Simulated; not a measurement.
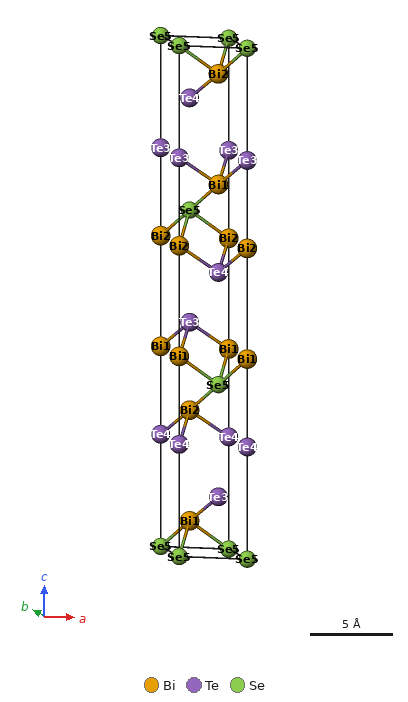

Figure 1. The input geometry of run 1 (ball-and-stick view of the cell 3 times as large as that of the calculation, set on its symmetry axes, seen slightly off an axis; atoms are numbered from 1 in the order of the input). Near neighbours in the crystal (not all of them lie inside the picture): Bi has 3 Se at 3.11 Å and 3 Te at 3.05 Å; Te has 3 Bi at 3.05 Å; Se has 6 Bi at 3.11 Å.

**What a change does: geometry relaxation on Bi2Te2Se**

System: Bi2Te2Se (5 atoms in the cell).
Method of run 1: Kohn-Sham DFT of a periodic cell, PBEsol with D4, built-in PAW, no spin polarisation.

The structure derives from a Materials Project entry. Text and figures count atoms from 1; the logs count them from 0 in places.

Input, run 1:
```yaml
crystal:
  lattice:
    - [2.1609687617, 1.2476358963, 10.5855712543]
    - [-2.1609687617, 1.2476358963, 10.5855712543]
    - [0.0, -2.4952717926, 10.5855712543]
  atoms:
    - { symbol: Bi, position: [0.39172124, 0.39172124, 0.39172124] }
    - { symbol: Bi, position: [0.60827876, 0.60827876, 0.60827876] }
    - { symbol: Te, position: [0.78040487, 0.78040487, 0.78040487] }
    - { symbol: Te, position: [0.21959513, 0.21959513, 0.21959513] }
    - { symbol: Se, position: [0.0, 0.0, 0.0] }
hamiltonian:
  xc: pbesol
  pseudopotentials: { kind: paw }
  dispersion: d4
kpoints:
  mp_grid: { grid: [7, 7, 7] }
scf:
  occupations: { method: fermi_dirac, width: 0.05 }
output:
  forces: true
  stress: true
relax:
  f_tol: 0.01
  max_steps: 40
  cell: { stress_tol: 0.05 }
```

Command:
```bash
dft run input.yaml --threads 2 --pin off --max-ram 5632MiB --backend cpu --events-out ev --progress --plain --runs-dir out
```

Hardware: 2 threads of Intel Xeon @ 2.50GHz (Skylake/Cascade Lake), 189 GiB of memory available, shared host.

Output, shortened to warnings, some set-up lines, iterations and results (run 1):
```
Basis set: ecut = 420 eV, 3335 PW (Γ), FFT grids on a1−a3, a2−a3, a3, exchange–correlation on 60×60×150 points (8 copies of the dense FFT grid, shifted against one another)
Symmetry: 12 space group operations
k-points: 44 of 343
Initial density: superposition of atomic densities (neutral atoms: chi_scale 0, normalization atom), corrected by the library's trained network
[...]
SCF iter   1: F=—  HF=-43713.919907 eV  |F-HF|=—  |Δ(HF+E_count)|=         —  Δρ=2.18e-3  dr2=2.08e-2  ethr=1.77e-3  ⟨swp⟩=8.8  Hψ=8839  notcnv=0  defer=5
SCF iter   2: F=—  HF=-43713.912889 eV  |F-HF|=—  |Δ(HF+E_count)|=   7.02e-3  Δρ=1.03e-3  dr2=2.40e-3  ethr=2.67e-5  ⟨swp⟩=2.0  Hψ=3619  notcnv=0  defer=47
SCF iter   3: F=—  HF=-43713.912721 eV  |F-HF|=—  |Δ(HF+E_count)|=   1.68e-4  Δρ=5.10e-4  dr2=7.12e-4  ethr=3.08e-6  ⟨swp⟩=2.6  Hψ=3065  notcnv=0  defer=47
SCF iter   4: F=—  HF=-43713.912791 eV  |F-HF|=—  |Δ(HF+E_count)|=   7.06e-5  Δρ=1.95e-4  dr2=1.64e-4  ethr=9.13e-7  ⟨swp⟩=3.0  Hψ=3752  notcnv=0  defer=47
SCF iter   5: F=—  HF=-43713.912802 eV  |F-HF|=—  |Δ(HF+E_count)|=   1.02e-5  Δρ=8.37e-5  dr2=1.76e-5  ethr=2.11e-7  ⟨swp⟩=2.2  Hψ=2792  notcnv=0  defer=47
[... 52 lines ...]
SCF iter   5: F=—  HF=-43714.099057 eV  |F-HF|=—  |Δ(HF+E_count)|=   2.13e-9  Δρ=5.20e-7  dr2=4.48e-10  ethr=7.24e-12  ⟨swp⟩=2.0  Hψ=3785  notcnv=0
SCF iter   6: F=—  HF=-43714.099057 eV  |F-HF|=—  |Δ(HF+E_count)|=  4.37e-11  Δρ=1.50e-7  dr2=9.99e-11  ethr=1.00e-12  ⟨swp⟩=5.2  Hψ=8019  notcnv=0
SCF iter   7: F=-43714.099057 eV  HF=-43714.099057 eV  |F-HF|=2.18e-11  |Δ(HF+E_count)|=  7.28e-12  Δρ=6.04e-8  dr2=3.92e-11  ethr=1.00e-12  ⟨swp⟩=5.0  Hψ=6973  notcnv=0
SCF 7 converged in 7 iterations: F = -43714.099057 eV  dr2 = 3.92e-11
relax step   7: F+E_penalty+E_count = -43714.09905738 eV  Δ(F+E_penalty+E_count) = +2.627e-3 eV  max|allowed force component| = 2.453e-3 eV/Å  Δτ_max = 0.0000 Å  P = +0.002 …
basis re-selected at this cell: Δ(F+E_penalty+E_count) = +2.627e-3 eV, ΔP = -0.004 GPa vs the last step (what re-selecting the basis moved, of the pressure what is left beyond the Pulay correction that the steps carried, after the strain that the cell walked since its last selection, with what the …
SCF converged after 7 iterations
Free energy (F): -43714.099057 eV
Harris-Foulkes:  -43714.099057 eV  (|F-HF|=2.18e-11)
Internal energy: -43714.098604 eV  (E = F + TS)
E sigma→0 (E₀):  -43714.098831 eV
Entropy (-TS):   -0.000453 eV (-0.091 meV/atom)
Fermi energy:    9.913278 eV
--- Per-component energies (eV) ---
  E_band       = -1066.663758
  E_kinetic    = 1085.509051
  E_local      = -7966.446866  (includes V_loc(G=0)·N_el)
  E_nonlocal   = -81.687273
  E_hartree    = 3804.809576
  E_xc         = -652.966968
  E_vxc        = -597.463729  (∫ρ·V_xc dr)
  E_paw        = -32055.211923  (= ΣΔE_a)
  E_vpaw       = -1116.192047  (= ΣTr[D̂ρ^β])
  E_aug_tail   = -0.001913  (compensation charges beyond the density's cutoff)
  E_ewald      = -7848.612942
  E_disp       = -1.426931  (pairwise vdW)
  E_core_change = 1.937585  (= ΣΔE_core)
  E_smearing   = -0.000453  (= −TS)
  E_closure    = 0.000000  (closes the sum)
  Σ components = -43714.099057   (vs F -43714.099057, Δ=0.00e0)
--- Forces (eV/Å), atoms counted from 1 ---
  atom   1  Bi     0.00000000    -0.00000000    -0.00245337
  atom   2  Bi     0.00000000     0.00000000     0.00245337
  atom   3  Te     0.00000000    -0.00000000     0.00179818
  atom   4  Te     0.00000000     0.00000000    -0.00179818
  atom   5  Se    -0.00000000    -0.00000000     0.00000000
  max |Σ_I F_I| component: 1.68e-29 eV/Å
--- Stress (GPa, compression-positive) ---
        0.004028       0.000000       0.000000
        0.000000       0.004028      -0.000000
        0.000000      -0.000000      -0.001081
  P = ⅓ Tr σ = 0.0023 GPa (0.023 kbar)
--- Relaxed structure (6 steps of the walk, 6 accepted, 1 SCFs on fresh bases) ---
  F+E_penalty+E_count = -43714.09905738 eV   max|allowed force component| = 2.453e-3 eV/Å   (the final SCF, on the basis selected at the relaxed cell)
[...]
```

Run 2 used a changed input.

The two runs side by side:

| quantity | run 1 | run 2 |
| --- | --- | --- |
| outcome | converged | converged |
| free energy per atom (eV) | −8742.8198 | −8742.5387 |
| pressure (GPa) | 0.00 | −0.01 |
| volume per atom (Å³) | 30.59 | 31.67 |
| largest force (eV/Å) | 0.002 | 0.001 |
| SCF iterations | 48 | 49 |
| irreducible k-points | 44 | 44 |
| wall time (shared host) | 2.1 min | 1.7 min |

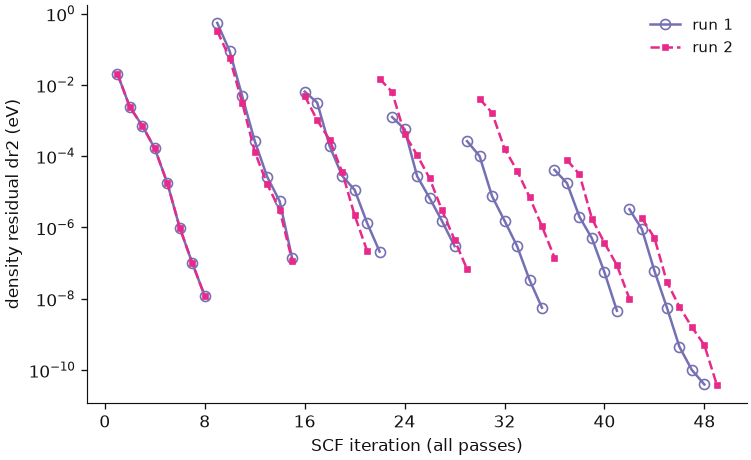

Figure 2. Convergence of the two runs: density residual dr2 against the SCF iteration. A break in a curve parts two SCF passes. Run 1 takes 48 iterations in all, and run 2 takes 49.

Which change of the input explains these differences?

The change (lines with − go, lines with + come):
```diff
-  dispersion: d4
```

The total energies belong to different models, so their difference says nothing on which is more stable or more accurate. The volume per atom goes from 30.59 to 31.67 Å³. The SCF takes 49 iterations over all geometry steps against 48.

Output, shortened to warnings, some set-up lines, iterations and results (run 2):
```
Basis set: ecut = 420 eV, 3335 PW (Γ), FFT grids on a1−a3, a2−a3, a3, exchange–correlation on 60×60×150 points (8 copies of the dense FFT grid, shifted against one another)
Symmetry: 12 space group operations
k-points: 44 of 343
Initial density: superposition of atomic densities (neutral atoms: chi_scale 0, normalization atom), corrected by the library's trained network
[...]
SCF iter   1: F=—  HF=-43712.633606 eV  |F-HF|=—  |Δ(HF+E_count)|=         —  Δρ=2.18e-3  dr2=2.08e-2  ethr=1.77e-3  ⟨swp⟩=8.8  Hψ=8839  notcnv=0  defer=5
SCF iter   2: F=—  HF=-43712.626588 eV  |F-HF|=—  |Δ(HF+E_count)|=   7.02e-3  Δρ=1.03e-3  dr2=2.40e-3  ethr=2.67e-5  ⟨swp⟩=2.0  Hψ=3619  notcnv=0  defer=47
SCF iter   3: F=—  HF=-43712.626420 eV  |F-HF|=—  |Δ(HF+E_count)|=   1.68e-4  Δρ=5.10e-4  dr2=7.12e-4  ethr=3.08e-6  ⟨swp⟩=2.6  Hψ=3065  notcnv=0  defer=47
SCF iter   4: F=—  HF=-43712.626490 eV  |F-HF|=—  |Δ(HF+E_count)|=   7.06e-5  Δρ=1.95e-4  dr2=1.64e-4  ethr=9.13e-7  ⟨swp⟩=3.0  Hψ=3752  notcnv=0  defer=47
SCF iter   5: F=—  HF=-43712.626500 eV  |F-HF|=—  |Δ(HF+E_count)|=   1.02e-5  Δρ=8.37e-5  dr2=1.76e-5  ethr=2.11e-7  ⟨swp⟩=2.2  Hψ=2792  notcnv=0  defer=47
[... 53 lines ...]
SCF iter   5: F=—  HF=-43712.693533 eV  |F-HF|=—  |Δ(HF+E_count)|=   1.28e-9  Δρ=4.53e-7  dr2=1.60e-9  ethr=7.64e-12  ⟨swp⟩=2.0  Hψ=3785  notcnv=0
SCF iter   6: F=—  HF=-43712.693533 eV  |F-HF|=—  |Δ(HF+E_count)|=  8.73e-11  Δρ=1.74e-7  dr2=4.98e-10  ethr=2.05e-12  ⟨swp⟩=1.1  Hψ=2074  notcnv=0
SCF iter   7: F=-43712.693533 eV  HF=-43712.693533 eV  |F-HF|=2.91e-11  |Δ(HF+E_count)|=    0.00e0  Δρ=8.88e-8  dr2=3.81e-11  ethr=1.00e-12  ⟨swp⟩=4.1  Hψ=8325  notcnv=0
SCF 7 converged in 7 iterations: F = -43712.693533 eV  dr2 = 3.81e-11
relax step   7: F+E_penalty+E_count = -43712.69353285 eV  Δ(F+E_penalty+E_count) = +1.913e-3 eV  max|allowed force component| = 9.345e-4 eV/Å  Δτ_max = 0.0000 Å  P = -0.007 …
basis re-selected at this cell: Δ(F+E_penalty+E_count) = +1.913e-3 eV, ΔP = -0.002 GPa vs the last step (what re-selecting the basis moved, of the pressure what is left beyond the Pulay correction that the steps carried, after the strain that the cell walked since its last selection, with what the …
SCF converged after 7 iterations
Free energy (F): -43712.693533 eV
Harris-Foulkes:  -43712.693533 eV  (|F-HF|=2.91e-11)
Internal energy: -43712.693048 eV  (E = F + TS)
E sigma→0 (E₀):  -43712.693290 eV
Entropy (-TS):   -0.000485 eV (-0.097 meV/atom)
Fermi energy:    9.315579 eV
--- Per-component energies (eV) ---
  E_band       = -1104.018566
  E_kinetic    = 1083.570215
  E_local      = -8203.030154  (includes V_loc(G=0)·N_el)
  E_nonlocal   = -81.692855
  E_hartree    = 3904.838175
  E_xc         = -651.904027
  E_vxc        = -596.059376  (∫ρ·V_xc dr)
  E_paw        = -32055.328266  (= ΣΔE_a)
  E_vpaw       = -1116.480806  (= ΣTr[D̂ρ^β])
  E_aug_tail   = -0.001880  (compensation charges beyond the density's cutoff)
  E_ewald      = -7711.081842
  E_core_change = 1.937585  (= ΣΔE_core)
  E_smearing   = -0.000485  (= −TS)
  E_closure    = 0.000000  (closes the sum)
  Σ components = -43712.693533   (vs F -43712.693533, Δ=0.00e0)
--- Forces (eV/Å), atoms counted from 1 ---
  atom   1  Bi    -0.00000000    -0.00000000     0.00093447
  atom   2  Bi     0.00000000     0.00000000    -0.00093447
  atom   3  Te    -0.00000000    -0.00000000     0.00015679
  atom   4  Te     0.00000000     0.00000000    -0.00015679
  atom   5  Se     0.00000000     0.00000000    -0.00000000
  max |Σ_I F_I| component: 4.63e-18 eV/Å
--- Stress (GPa, compression-positive) ---
       -0.003108       0.000000       0.000000
        0.000000      -0.003108      -0.000000
        0.000000      -0.000000      -0.015289
  P = ⅓ Tr σ = -0.0072 GPa (-0.072 kbar)
--- Relaxed structure (6 steps of the walk, 6 accepted, 1 SCFs on fresh bases) ---
  F+E_penalty+E_count = -43712.69353285 eV   max|allowed force component| = 9.345e-4 eV/Å   (the final SCF, on the basis selected at the relaxed cell)
  cell:  # Å, volume = 158.3451 Å³
[...]
```

For both runs: Spin–orbit coupling is left out, which matters for Bi.
